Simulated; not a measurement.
**PtS2N2 (slab): density, localisation and related maps**

Input file:

```
crystal:
  lattice:
    - [3.5414385517, 0.0, 0.0]
    - [-1.7707192759, 3.0669757517, 0.0]
    - [0.0, 0.0, 19.083578891]
  atoms:
    - { symbol: S, position: [0.6666666667, 0.3333333333, 0.2096042898] }
    - { symbol: Pt, position: [0.0, 0.0, 0.2746753885] }
    - { symbol: S, position: [0.3333333333, 0.6666666667, 0.3397464872] }
    - { symbol: "N", position: [0.8333333333, 1.0, 0.4445486321] }
    - { symbol: "N", position: [0.8333333333, 1.0, 0.5021898118] }
basis:
  ecutwfc: 420
kpoints:
  mp_grid: { grid: [9, 9, 1] }
hamiltonian:
  xc: pbe
  dispersion: d3bj
scf:
  occupations: { method: gaussian, width: 0.05 }
output:
  forces: true
  eigenvalues: true
  write_density: true
  write_potential: true
  elf: true
  volumetric_format: npy
relax:
  adjacent_minimum: "off"
  f_tol: 0.025
  max_steps: 30
  constraints: [{ sites: [0, 1] }, { sites: [3, 4], fix: xy }]
efield:
  axis: 3
  dipole_correction: true
  ramp_width: 0.04
```

Run with:

```sh
dft run input.yaml --threads 1 --pin off --max-ram 3072MiB --backend cpu --events-out ev --progress --plain --runs-dir out
```

The fields are those of the relaxed geometry.

Level of theory: DFT PBE+D3(BJ), scalar-relativistic, plane waves, PAW.

The density is the valence pseudo-density of a PAW calculation; it isn't the true density close to the nuclei.

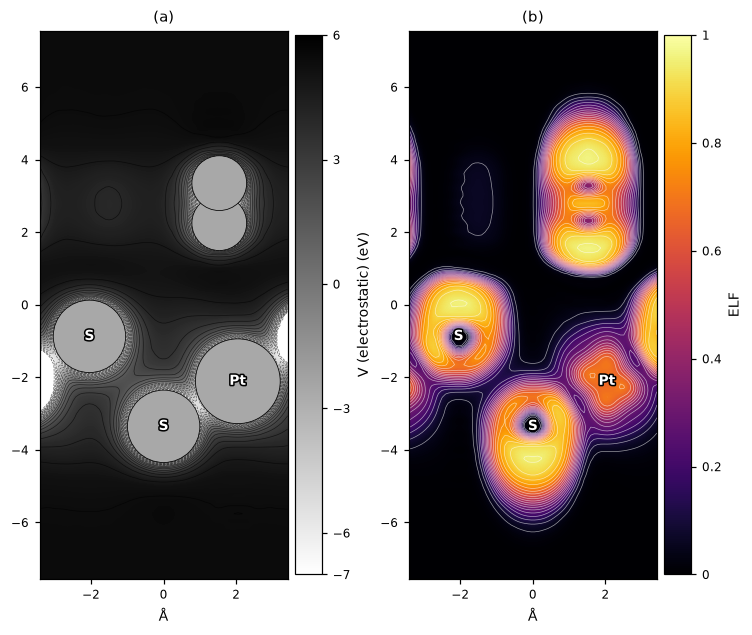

Figure 1. (a) electrostatic potential energy of an electron; (b) ELF on the (110) plane of the calculation cell, a cut from vacuum to vacuum. Grey discs cover the atomic cores in the potential map.

Question: Interpret the plot.

Answer:
- The plane passes through S and Pt nuclei.
- Atoms just off the plane (N, 0.3 Å away) can leave unmarked features too.
- Pt–S (2.39 Å): the ELF peaks at about 0.90 in the valence shell of S, 0.8 Å from its nucleus, and is about 0.45 at the midpoint.
- The ELF also peaks beside N, away from the bonds: lone-pair regions.
- The features right at Pt lie inside the PAW spheres, where the map follows smoothed inner orbitals and isn't to be read closely.
- Outside the cores the potential energy rises away from the atoms and is highest in the vacuum; its zero is arbitrary.

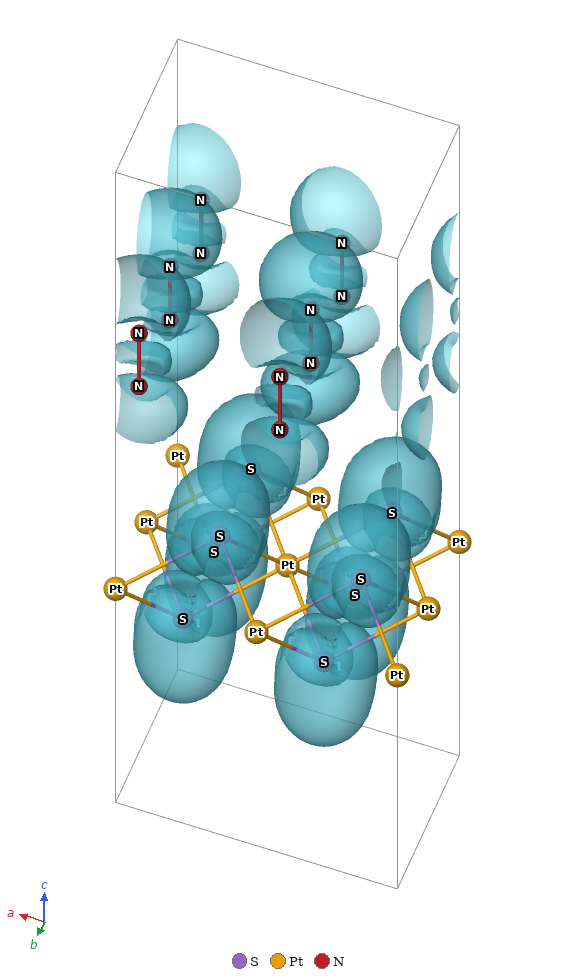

Figure 2. Isosurface of the electron localisation function at 0.75 (cyan), seen at an oblique angle. Only the valence region is drawn (cores and ρ < 0.01 e/Å³ removed). Sticks mark near contacts.

Question: Describe the localisation domains.

Answer: At this value the surface marks out one region between bonded N–N atoms (shared pairs), two lobes on N, pointing away from the bonds (lone pairs) and two regions wrapped around S (the valence shell of each), counted in one cell of 5 atoms. Counts are for one cell; the picture repeats the cell along the surface. Along the contacts the grid gives the following. N–N (1.10 Å): the ELF peaks at about 0.85 between the atoms (inside overlapping PAW spheres, so only a guide): a short, multiple covalent bond.

Question: Metal or insulator at this level of theory?

Answer: It is gapped, with a Kohn–Sham gap of 1.8 eV on the k-point mesh, an upper bound to the gap of this method.

The PBE+D3(BJ) relaxation behind this (5 atoms in its input) took 4.8 min (wall time) on one thread of Intel Xeon Platinum 8375C (Ice Lake), with a peak memory of 0.57 GiB. The host was shared, so the time is rough. The program was a development build.
